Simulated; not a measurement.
System: CsHgBr$_{3}$.

The calculation's input:

```
crystal:
  lattice:
    - [5.7699996696, 0.0, 0.0]
    - [0.0, 5.7699996696, 0.0]
    - [0.0, 0.0, 5.7699996696]
  atoms:
    - { symbol: Cs, position: [0.0, 0.0, 0.0] }
    - { symbol: Hg, position: [0.5, 0.5, 0.5] }
    - { symbol: Br, position: [0.0, 0.5, 0.5] }
    - { symbol: Br, position: [0.5, 0.0, 0.5] }
    - { symbol: Br, position: [0.5, 0.5, 0.0] }
basis:
  ecutwfc: 420
  ecutrho_ratio: 4
kpoints:
  mp_grid: { grid: [6, 6, 6] }
  band_path:
    path:
      - [[0.0, 0.0, 0.0], [0.0, 0.5, 0.0], [0.5, 0.5, 0.0], [0.0, 0.0, 0.0], [0.5, 0.5, 0.5], [0.0, 0.5, 0.0]]
      - [[0.5, 0.5, 0.5], [0.5, 0.5, 0.0]]
    npoints: 10
hamiltonian:
  xc: pbe
scf:
  occupations: { method: gaussian, width: 0.05 }
output:
  forces: true
  stress: true
  eigenvalues: true
  populations: true
  eigenstates:
    nscf_kmesh: { grid: [6, 6, 6] }
    de_dk: true
    e_range: [-2.5, 2.5]
  write_density: true
  write_potential: true
  elf: true
  volumetric_format: npy
magnetization:
  noncollinear: true
  spin_orbit: true
```

Launched as:

```sh
dft run input.yaml --threads 8 --pin off --max-ram 15360MiB --backend cpu --events-out ev --progress --plain --runs-dir out
```

Below, planes, directions and counts refer to the conventional cell (a = 5.77 Å, b = 5.77 Å, c = 5.77 Å, α = 90.00°, β = 90.00°, γ = 90.00°).

Space group Pm-3m; started from the CsHgBr3 prototype.

Method: DFT PBE, spin-orbit coupling, plane waves, PAW.

Question: What will maps of the valence pseudo-density and electron localisation function show?

Answer: Hg–Br (2.88 Å): the density is about 0.25 e/Å³ at the midpoint; the ELF is about 0.25 at the midpoint.
Cs–Br (4.08 Å): the density is about 0.03 e/Å³ at the midpoint; the ELF is about 0 at the midpoint: no shared electron pair shows on this line.

Question: Does the calculation give a band gap?

Answer: It has no gap at the Fermi level in this calculation.

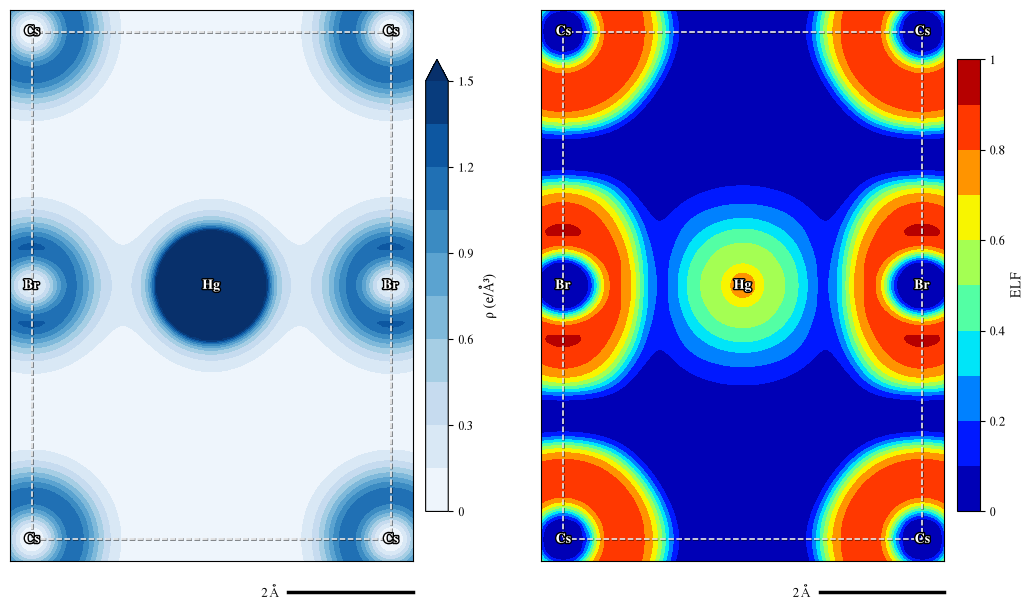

Computed valence pseudo-density and electron localisation function on the (11̄0) plane of the conventional cell, in this order. 

The density is the valence pseudo-density of a PAW calculation; it isn't the true density close to the nuclei.

Run time: the PBE single point with spin-orbit coupling behind this (5 atoms in its input) took 33 s on 8 threads of Arm Neoverse V2, with a peak memory of 1.9 GiB. The host was shared with other jobs. The program was a development build.
